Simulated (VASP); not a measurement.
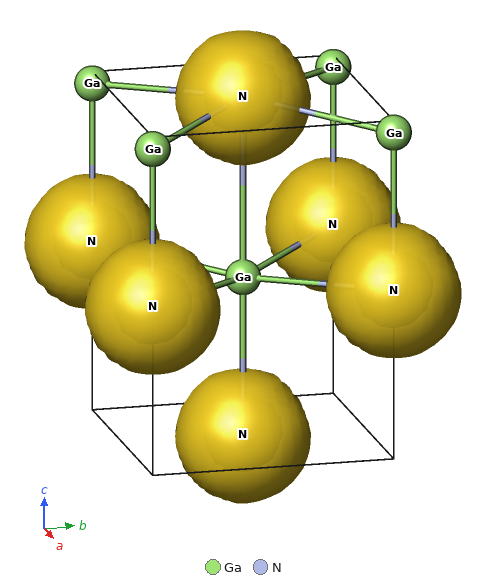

The picture shows: GaN. Isosurface of the ELF at 0.75 (yellow), seen slightly off an axis. Core shells and regions of very low density are left out. Sticks mark near contacts.

Space group I4mm; a structure from a database of computed crystals, not necessarily the ambient phase; changed on purpose from its base cell (atom 1 (Ga) moved by (-0.150, +0.000) A along x and y); not relaxed (largest force 0.4 eV/Å); computed pressure about −5 GPa in this cell.

Computed with VASP 6.6.1, Kohn-Sham DFT of a periodic cell, PBEsol, VASP PAW PBE potentials, recommended.

Core electrons are frozen (PAW), and the valence fields are smoothed inside the atomic spheres.

### Identify the bonds, lone pairs and shells in this picture.

At this value the surface marks out two regions wrapped around N (the valence shell of each), counted in one cell of 4 atoms. Regions shared between cells count once.

Values along some short contacts:
Ga–N (1.99 Å): the ELF peaks at about 0.85 in the valence shell of N, 0.6 Å from its nucleus, and is about 0.50 at the midpoint. Ga–N (2.14 Å): the ELF peaks at about 0.85 in the valence shell of N, 0.7 Å from its nucleus, and is about 0.40 at the midpoint.

### Does the calculation give a band gap?

It is gapped, with a Kohn–Sham gap of 0.34 eV on the k-point mesh, an upper bound to the gap of this method.

Run time: the PBEsol single point behind this (2 atoms in its input) took 21 s of wall time on one MPI rank of Intel Xeon 6975P-C (Granite Rapids). Launch command: `mpirun -np 1 vasp_std > vasp.out`. The host was shared with other jobs.
